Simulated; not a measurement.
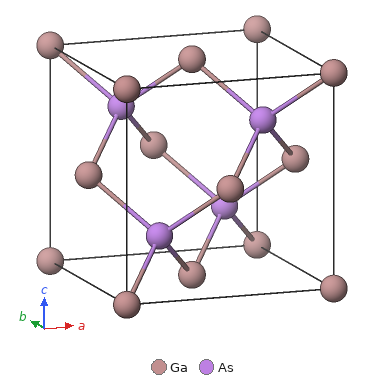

System: GaAs, space group F-43m (No. 216). The picture shows the conventional cell.

Starting cell:
```
CELL_PARAMETERS angstrom
0.00000 2.82685 2.82685
2.82685 0.00000 2.82685
2.82685 2.82685 0.00000
ATOMIC_POSITIONS crystal
Ga 0.00000 0.00000 0.00000
As 0.75000 0.75000 0.75000
```

Input of one of the runs behind the figure:
```
crystal:
  lattice:
    - [0.0, 2.82685, 2.82685]
    - [2.82685, 0.0, 2.82685]
    - [2.82685, 2.82685, 0.0]
  atoms:
    - { symbol: Ga, position: [0.0, 0.0, 0.0] }
    - { symbol: As, position: [0.75, 0.75, 0.75] }
kpoints:
  mp_grid: { grid: [11, 11, 11] }
  band_path:
    path:
      - [0.0, 0.0, 0.0]
      - [-0.5, -0.5, 0.0]
      - [-0.375, -0.375, 0.25]
      - [-0.375, 0.0, 0.375]
      - [0.0, 0.0, 0.0]
      - [0.0, 0.0, 0.5]
      - [-0.5, -0.25, 0.25]
      - [-0.5, -0.5, 0.0]
    npoints: 14
scf:
  occupations: { method: fermi_dirac, width: 0.05 }
hamiltonian:
  xc: pbe
  pseudopotentials: { kind: paw }
output:
  forces: true
  stress: true
  eigenvalues: true
  efg: { contact_densities: true }
  populations: true
  bader: true
  dos: { projected: true, de: 0.2, e_range: [-14, 8] }
  write_density: true
  write_potential: true
  elf: true
  volumetric_format: npy
```

Launched with:
```bash
dft run input.yaml --threads 1 --pin off --max-ram 3072MiB --backend cpu --events-out ev --progress --plain --runs-dir out
```

Calculation: periodic Kohn-Sham DFT of a crystal at fixed atoms, scaled to the stated factor times the given cell; pressure positive in compression. Level: PBE.

method frozen-core PAW; relativity scalar; k mesh 11×11×11; occupations Fermi–Dirac; smearing width 0.05 eV; wave cutoff 420 eV; PAW set soft_2.

V(given) is 22.59 Å³/atom.

Predict the pressure against V/V(given). The V/V(given) takes the values 0.9400, 0.9405, 0.9700, 0.9900, 1.0000, 1.0100, 1.0200, 1.0300, 1.0600.

The pressure falls from 8.677 GPa at V/V(given) 0.9400 to −0.576 GPa at 1.0600, and changes sign near 1.050. The volume at zero pressure from a fit of the pressures is 23.7 Å³/atom. The bulk modulus from that fit is 60.2 GPa.

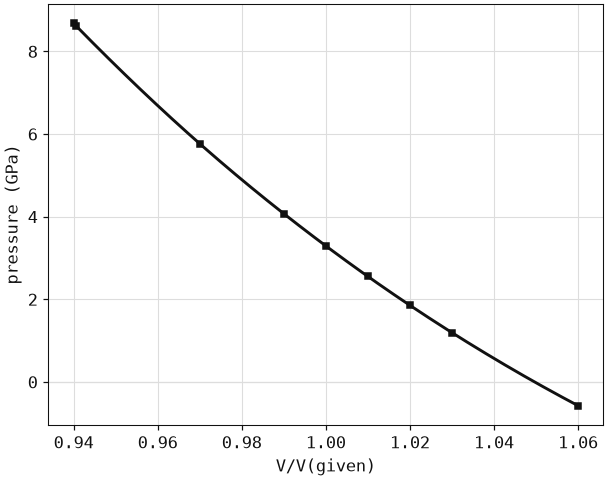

Caveats: small gap, it may come from the mesh.

Cost: 9 timed runs behind this (inputs of 2 atoms) took 3.8 to 29 s of wall time each (median 6 s), on one thread of Arm Neoverse V1 or Intel Xeon 6975P-C (Granite Rapids). The hosts were shared, and the program was a development build.
